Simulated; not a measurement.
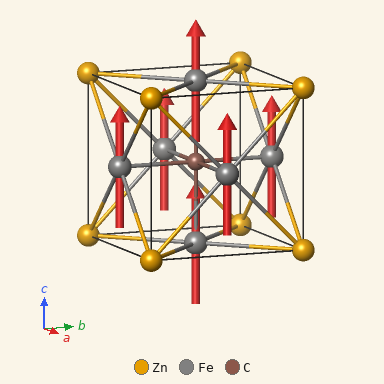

Shown here is a ball-and-stick view of the crystal, taken slightly off an axis. The edges of the simulation cell are marked. Arrows are the site magnetic moments above 0.25 μB (those induced on non-metal atoms are left out); longer means larger, and red and blue are up and down (without spin-orbit coupling the axis itself is arbitrary).

This is the state reached for ZnFe₃C. Level of theory and settings: DFT PBEsol, scalar-relativistic, plane waves, PAW, plane-wave cutoff 420 eV, a 10×10×10 grid in reciprocal space, Gaussian smearing of 0.1 eV, collinear spins.

**What order do the moments form, and how large are they?**

Ferromagnetic (within this cell). Site moments: 3 Fe +1.3 μB. The net spin moment of the whole cell is 4.0 μB.

The structure was taken from a structure listed in the Materials Project. Atoms and cell were optimised with DFT PBEsol, scalar-relativistic, plane waves, PAW.

The PBEsol cell relaxation behind this (5 atoms in its input) took 19 s of wall time on one thread of Intel Xeon 6975P-C (Granite Rapids), with a peak memory of 0.55 GiB. The host was shared, and the program was a development build.
